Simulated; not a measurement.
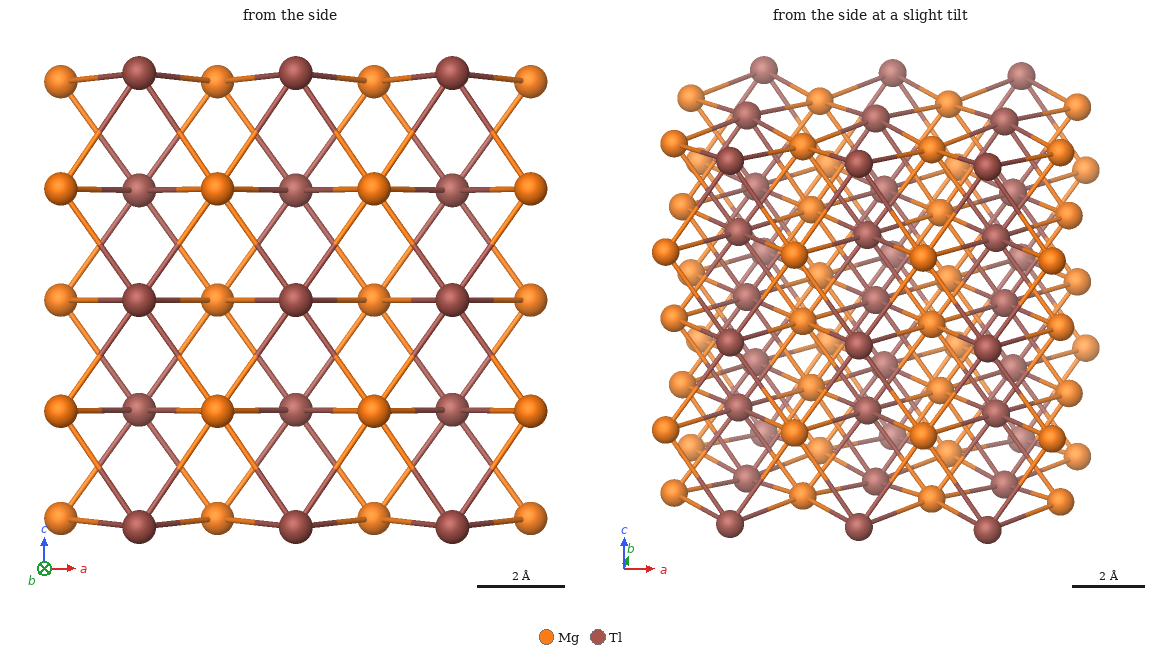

A ball-and-stick picture of a periodic slab, seen from the side and from the side at a slight tilt. The surface normal points up in side views; the vacuum is left out. 3×2 cells are drawn in the plane, with atoms at the edges repeated.

The cell holds 5 Mg, 5 Tl. The slab was cut from bulk MgTl (Pm-3m).

**With which atoms do the two faces end?**

The top face ends in Mg and Tl, the bottom face in Mg and Tl. The two faces are alike.

**Give the thickness from the bottom atom to the top atom.**

About 10 Å from the lowest to the highest atom.

**What is the stacking of atomic planes, top to bottom?**

Five planes: MgTl / MgTl / MgTl / MgTl / MgTl.

**Give the Miller indices of the face.**

(1 1 0).

Level of theory and settings: unnamed code, DFT PBEsol, scalar-relativistic, plane waves, PAW, a cutoff energy of 420 eV, k-point mesh 10×7×1, Gaussian smearing of 0.1 eV, no spin polarisation.

**How large is the work function at the top and at the bottom?**

3.84 eV on both faces.

It derives from a structure as deposited in the Crystallography Open Database, from which, or from its relaxed cell, a slab was cut. The atoms were relaxed in a fixed cell with DFT PBEsol, scalar-relativistic, plane waves, PAW.

Time and hardware: the PBEsol relaxation behind this (10 atoms in its input) took 3.4 min of wall time on one thread (processor not recorded). The program was a development build.
